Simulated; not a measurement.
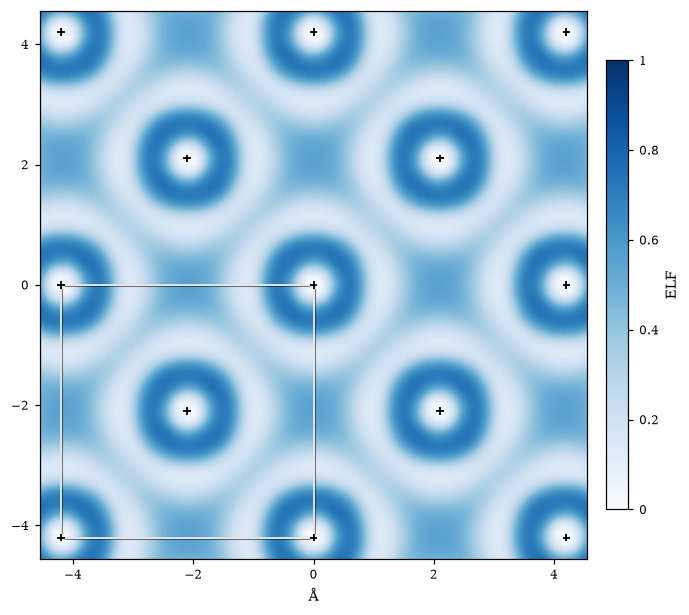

The electron localisation function on a plane through atoms (crosses mark nuclei in the plane).

All numbers below come from DFT PBE, scalar-relativistic, plane waves, PAW.

Candidates:
A. GeS$_{2}$, a = 3.52 Å, b = 3.52 Å, c = 12.99 Å, α = 90.00°, β = 90.00°, γ = 90.00°. Space group P4₂/nmc; a cell that goes back to a database of computed crystals (as listed there, or changed since), not necessarily the ambient phase.
B. Ta, a = 4.20 Å, b = 4.20 Å, c = 4.20 Å, α = 90.00°, β = 90.00°, γ = 90.00°. Space group Fm-3m; computed pressure about 3 GPa in this cell; computed without spin polarisation.
C. Pd, a = 3.94 Å, b = 3.94 Å, c = 3.94 Å, α = 90.00°, β = 90.00°, γ = 90.00°. Space group Fm-3m.

Which system is this?

Candidate B: Ta on the (010) plane of the conventional cell, which holds Ta. Ta–Ta (2.97 Å): the ELF is about 0.30 at the midpoint.

Run times: 3 timed runs behind this (PBE cell relaxation) took 1.6 to 25 s of wall time each, on 1 to 4 threads of various Intel Xeon processors. The hosts were shared, so the times are rough. The program was a development build.
